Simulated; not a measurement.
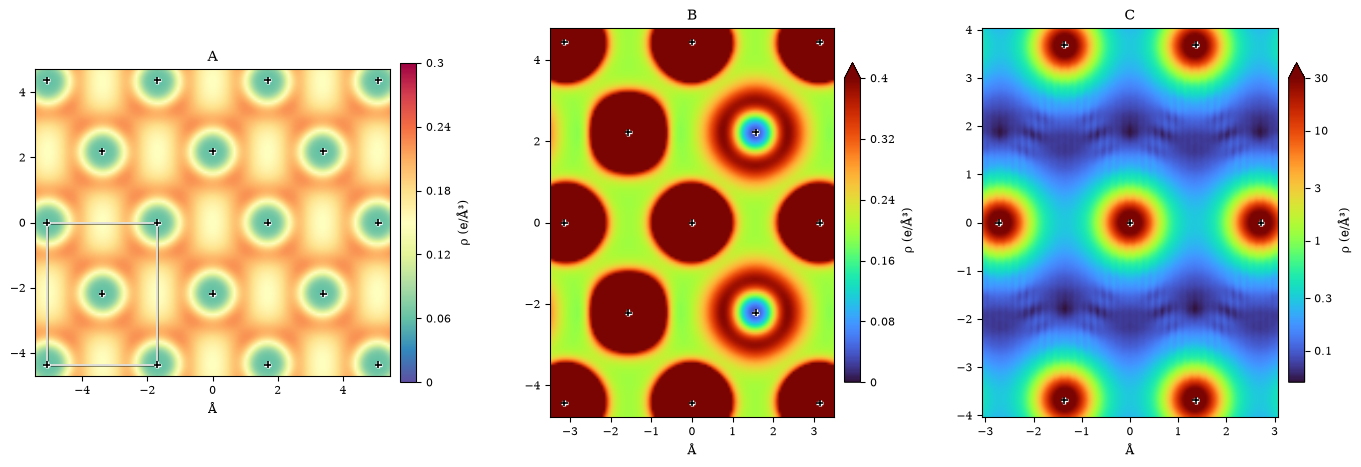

The valence charge density (pseudo) of 3 systems, each on a plane through atoms (crosses mark nuclei in the plane).

Method: DFT r2SCAN, scalar-relativistic, plane waves, PAW.

System 1: Ti$_{3}$Si, the (101) plane of the conventional cell. Space group Fm-3m; a cell that goes back to a database of computed crystals (as listed there, or changed since), not necessarily the ambient phase; spin-polarised.

```xyz
16
Lattice="6.2768 0.0000 0.0000 0.0000 6.2768 0.0000 0.0000 0.0000 6.2768" Properties=species:S:1:pos:R:3 pbc="T T T"
Ti    4.7076    1.5692    1.5692
Ti    1.5692    4.7076    1.5692
Ti    1.5692    1.5692    4.7076
Ti    4.7076    4.7076    4.7076
Ti    1.5692    1.5692    1.5692
Ti    4.7076    4.7076    1.5692
Ti    4.7076    1.5692    4.7076
Ti    1.5692    4.7076    4.7076
Ti    0.0000    0.0000    0.0000
Ti    3.1384    3.1384    0.0000
Ti    3.1384    0.0000    3.1384
Ti    0.0000    3.1384    3.1384
Si    3.1384    0.0000    0.0000
Si    0.0000    3.1384    0.0000
Si    0.0000    0.0000    3.1384
Si    3.1384    3.1384    3.1384
```

System 2: Ge, the (110) plane of the conventional cell. Space group I4₁/amd; a cell that goes back to a database of computed crystals (as listed there, or changed since), not necessarily the ambient phase.

```yaml
crystal:
  lattice:
    - [5.21952, 0.00000, 0.00000]
    - [0.00000, 5.21952, 0.00000]
    - [0.00000, 0.00000, 2.71979]
  atoms:
    - { symbol: Ge, position: [0.50000, 0.00000, 0.25000] }
    - { symbol: Ge, position: [0.00000, 0.50000, 0.75000] }
    - { symbol: Ge, position: [0.00000, 0.00000, 0.50000] }
    - { symbol: Ge, position: [0.50000, 0.50000, 0.00000] }
```

System 3: Al, the (11̄0) plane of the conventional cell. Space group I4/mmm; a cell that goes back to a database of computed crystals (as listed there, or changed since), not necessarily the ambient phase; computed without spin polarisation.

```
CELL_PARAMETERS angstrom
3.08292 0.00000 0.00000
0.00000 3.08292 0.00000
0.00000 0.00000 3.39121
ATOMIC_POSITIONS crystal
Al 0.00000 0.00000 0.00000
Al 0.50000 0.50000 0.50000
```

**Which map belongs to which system?**

Panel A is system 3, Al: the plane holds Al. Al–Al (2.76 Å): the density is about 0.22 e/Å³ at the midpoint. Panel B is system 1, Ti$_{3}$Si: the plane holds Ti and Si. Ti–Ti (2.72 Å): ρ is about 0.22 e/Å³ halfway. Panel C is system 2, Ge: the plane holds Ge. Ge–Ge (2.72 Å): ρ is about 0.3 e/Å³ halfway.

Run times: 3 timed runs behind this (r2SCAN single point) needed 62 s to 4.3 min of wall time each, on one thread of AMD EPYC (Zen 3). Launch command: `dft run input.yaml --threads 1 --pin off --max-ram 2560MiB --backend cpu --events-out ev --progress --plain --runs-dir out`. The hosts were shared, and the program was a development build.
